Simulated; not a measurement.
The calculation's input:

```
crystal:
  lattice:
    - [0.0, 2.5488057612, 2.4213654731]
    - [2.5488057612, 0.0, 2.4213654731]
    - [2.5488057612, 2.5488057612, 0.0]
  atoms:
    - { symbol: Hf, position: [0.0, 0.0, 0.0] }
    - { symbol: O, position: [0.25, 0.25, 0.25] }
    - { symbol: O, position: [0.75, 0.75, 0.75] }
basis:
  ecutwfc: 420
kpoints:
  mp_grid: { grid: [8, 8, 8] }
hamiltonian:
  xc: pbe
scf:
  occupations: { method: gaussian, width: 0.05 }
output:
  forces: true
  stress: true
  eigenvalues: true
  write_density: true
  write_potential: true
  elf: true
  volumetric_format: npy
```

Launched as:

```sh
dft run input.yaml --threads 2 --pin off --max-ram 5120MiB --backend cpu --events-out ev --progress --plain --runs-dir out
```

Below, planes, directions and counts refer to the conventional cell (a = 3.60 Å, b = 3.60 Å, c = 4.84 Å, α = 90.00°, β = 90.00°, γ = 90.00°).

Space group I4/mmm; changed on purpose from its base cell (strain +0.000 along x and y, -0.050 along z, atoms carried along); computed pressure about 14 GPa in this cell.

These are results of DFT PBE, scalar-relativistic, plane waves, PAW, not measurements.

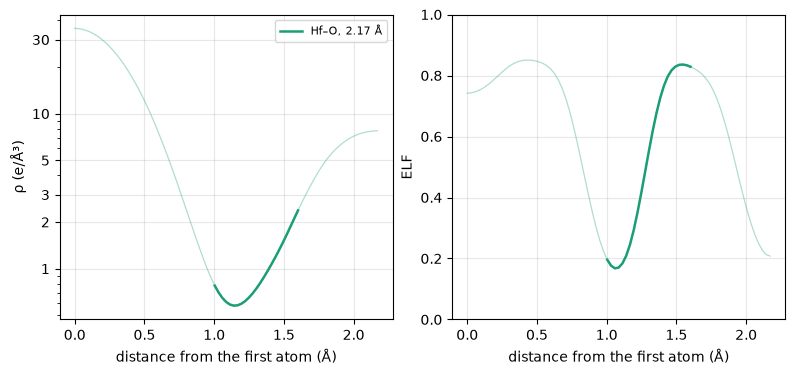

HfO2. Valence electron density and electron localisation function along straight lines between neighbouring atoms. Thin, pale parts lie inside the atomic spheres.

The density is the valence pseudo-density of a PAW calculation; it isn't the true density close to the nuclei.

> What can be read from the curves?

Hf–O (2.17 Å): ρ at the midpoint is about 0.61 e/Å³; the ELF peaks at about 0.85 in the valence shell of O, 0.6 Å from its nucleus, and drops to about 0.15 between the two atoms: no localised pair shows between them.

Timing: the PBE single point behind this (3 atoms in its input) took 3.9 s of wall time on 2 threads of Intel Xeon at 2.5 GHz (Skylake/Cascade Lake), with a peak memory of 0.37 GiB. The host was shared, so the time is rough. The program was a development build.
